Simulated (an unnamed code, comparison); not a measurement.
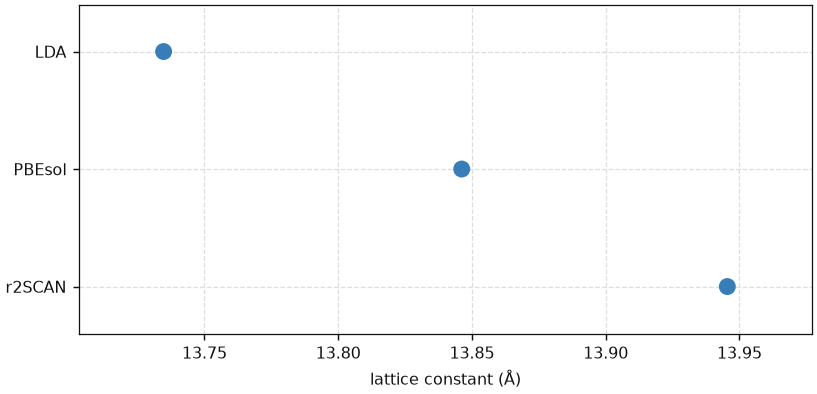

The plot gives the lattice constant c (P6_3/mmc, standard setting) of Nb₂AlC (211 MAX phase), space group P6_3/mmc (No. 194) by several levels of theory; the measured value is left out.

Computed with the unnamed code: density functional and related methods for the ideal system with static nuclei, beside a published experiment.

The measurement: X-ray diffraction; commercial MAX powder, 95% pure.

Settings: LDA: 420 eV, k mesh 15×15×4, own relaxed cell; PBEsol: 420 eV, k mesh 15×15×4, own relaxed cell; r2SCAN: 500 eV, k mesh 15×15×4, own relaxed cell.

Q: Where does the measured value lie?

A: The measured value is 13.83 Å. Nearest: PBEsol. From nearest to farthest: PBEsol 13.85 (+0.1 %); LDA 13.73 (−0.7 %); r2SCAN 13.95 (+0.8 %) (values in Å). The measurement lies within the span of the levels.

Caveats: about the measurement: Commercial 95% pure powder; c taken from the XRD pattern, no uncertainty or refinement given; about the measurement and the calculation: same c axis of the same hexagonal phase; measured presumably at room temperature, computed with static nuclei.

Notes kept with the whole set of runs made for this paper; some concern runs or levels that aren't shown here:
- The LDA cell is sensitive to the k mesh: a moves from 3.088 to 3.076 Å between the 9×9×2 mesh of the earlier, looser relaxation and the final 15×15×4 mesh; a still denser mesh was not tried.
- The levels differ in their occupations: smearing of 0.1 eV for LDA; smearing of 0.15 eV for PBEsol, r2SCAN.
- Plain PBE (with or without D3, U or spin-orbit coupling) is not among the levels shown.

Wall-clock times with 8 atoms in the input, where recorded: r2SCAN single point, 2.9 s on 4 threads; LDA single point, 4 s on 2 threads; PBEsol cell relaxation, 23 s on 4 threads; LDA cell relaxation (2 runs), 38 s to 2 min each on 2 threads; r2SCAN cell relaxation (2 runs), 79 to 80 s each on 4 threads. They ran on various Arm Neoverse and Intel Xeon processors. The times give a sense of scale, and aren't a controlled comparison. The hosts were shared with other jobs. The unnamed code was a development build.
